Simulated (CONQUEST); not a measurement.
## Energy of YN along an even scaling of the cell

System: YN (Fm-3m, 4 atoms in the cell).
Method: Kohn-Sham DFT of a periodic cell, PBEsol, PseudoDojo NC PBEsol, no spin polarisation (CONQUEST 1.3).

The 7 runs differ only in the geometry, by an even scaling of the cell at fixed fractional positions. The structure derives from an entry of the Crystallography Open Database.

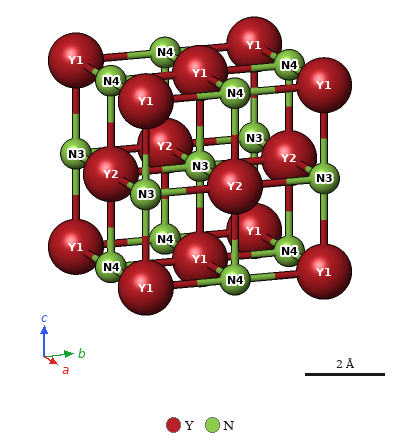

Figure 1. The structure of run 4 (ball-and-stick view of the cell 2 times as large as that of the calculation, set on its symmetry axes, seen slightly off an axis; atoms are numbered from 1 in the order of the input). An atom can appear more than once, as a periodic image.

**Input of run 4**
```
IO.Title YN
IO.Coordinates coords.dat
IO.FractionalAtomicCoords T
IO.Iprint 2
IO.Iprint_init 1
General.NumberOfSpecies 2
General.PseudopotentialType hamann
AtomMove.TypeOfRun static
AtomMove.FullStress T
Grid.PointsAlongX 36
Grid.PointsAlongY 36
Grid.PointsAlongZ 60
DM.SolutionMethod diagon
Diag.MPMesh T
Diag.GammaCentred T
Diag.MPMeshX 8
Diag.MPMeshY 8
Diag.MPMeshZ 6
Diag.kT 0.00183747
minE.SCTolerance 1e-6
SC.MaxIters 100
IO.AtomChargeOutput T
%block ChemicalSpeciesLabel
1 88.910 Y
2 14.010 N
%endblock
```

Command:
```bash
OMP_NUM_THREADS=1 Conquest
```

Lattice vectors (Å) and fractional positions of run 4:
```
   3.448560    0.000000    0.000000
   0.000000    3.448560    0.000000
   0.000000    0.000000    4.877000
Y   0.000000  0.000000  0.000000
Y   0.500000  0.500000  0.500000
N   0.000000  0.000000  0.500000
N   0.500000  0.500000  0.000000
```

Run 5 has the same physical settings and fractional positions; its lattice vectors (Å) are:
```
   3.471399    0.000000    0.000000
   0.000000    3.471399    0.000000
   0.000000    0.000000    4.909299
```

**Results, with one run withheld**

| run | volume per atom (Å³) | free energy per atom, from the lowest run given (meV) | pressure (GPa) | gap on the mesh (eV) |
| --- | --- | --- | --- | --- |
| 1 | 13.630 | 23.35 | 10.15 | 0.00 |
| 2 | 13.920 | 8.66 | 6.01 | 0.00 |
| 3 | 14.210 | 1.41 | 2.10 | 0.00 |
| 4 | 14.500 | 0.00 | −0.94 | 0.00 |
| 5 | 14.790 | ? | ? | ? |
| 6 | 15.080 | 16.47 | −7.43 | 0.03 |
| 7 | 15.370 | 31.65 | −9.15 | 0.06 |

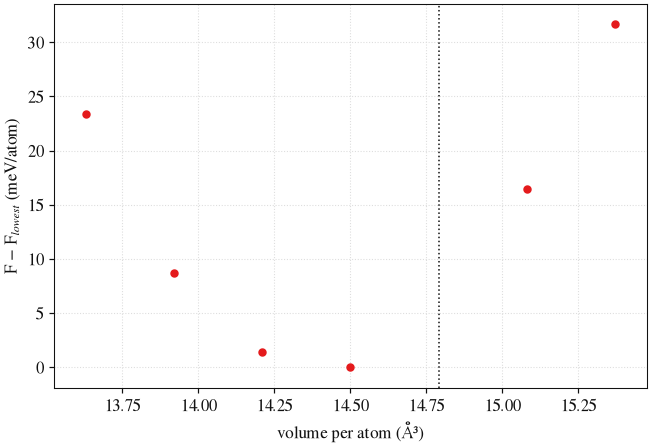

Figure 2. Free energy per atom of the runs given; the dotted line marks run 5.

Estimate the energy of run 5 from the others.

A cubic polynomial in V^(−2/3) (the Birch–Murnaghan form), fitted to the 6 runs given, misses them by at most 0.37 meV per atom. With x = V^(−2/3) − 0.16871 Å⁻², it reads F = −0.0028065 − 374.18 x + 6.0408e+05 x² − 97440 x³ (meV per atom). At run 5 it gives 5.57 meV per atom, and the run itself gives 5.33. The slope of the fit gives a pressure −dF/dV of −4.42 GPa there, and the run prints −4.75 GPa. The two needn't agree exactly: the fit is approximate, and the printed stress carries an error of its own. The fit has its minimum at 14.391 Å³ per atom, where V d²F/dV² gives 171 GPa: the bulk modulus at this level, since symmetry fixes the shape and the positions. The gap on the mesh lies between 0.00 eV (run 1) and 0.06 eV (run 7); run 5 has 0.00 eV. These are gaps of this functional on this mesh, which can miss the band edges; they aren't the measured gap.

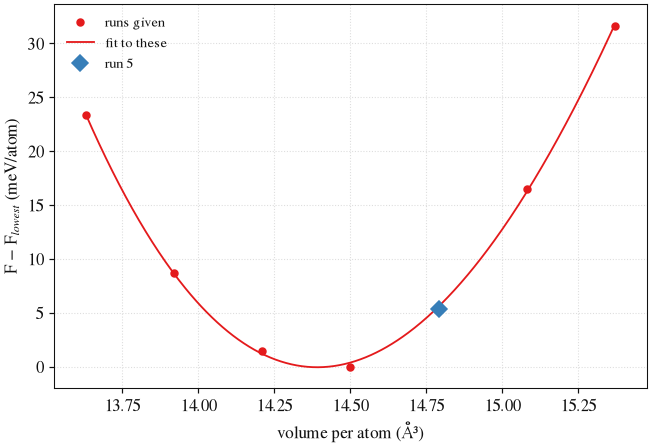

Figure 3. The fit and the withheld run.

**Some lines of the output (run 5)**
```
[...]
          DFT Total Energy                 :      -102.476873888473932 Ha
          Free Energy (E-TS)               :      -102.482280519700481 Ha
          DFT Total Energy                 :      -102.461803473633580 Ha
          Free Energy (E-TS)               :      -102.477091859704970 Ha
          DFT Total Energy                 :      -102.477022492907338 Ha
          Free Energy (E-TS)               :      -102.477084794587398 Ha
          DFT Total Energy                 :      -102.477019431893183 Ha
          Free Energy (E-TS)               :      -102.477082759993891 Ha
          DFT Total Energy                 :      -102.477026991178462 Ha
          Free Energy (E-TS)               :      -102.477082581038843 Ha
          DFT Total Energy                 :      -102.477026923925536 Ha
      | Free Energy as E-TS      =      -102.477082581038843 Ha
      |* DFT total energy        =      -102.477026923925536 Ha
    force: Average pressure:     -4.74721411 GPa
```

Notes: With a small basis of atomic orbitals these values can differ much from converged plane-wave results.

Run times: 7 timed runs behind this (PBEsol equation of state) needed 4 to 5.2 min of wall time each (median 4.5 min), on one thread of AMD EPYC 7R43 (Zen 3). The hosts were shared, so the times are rough.
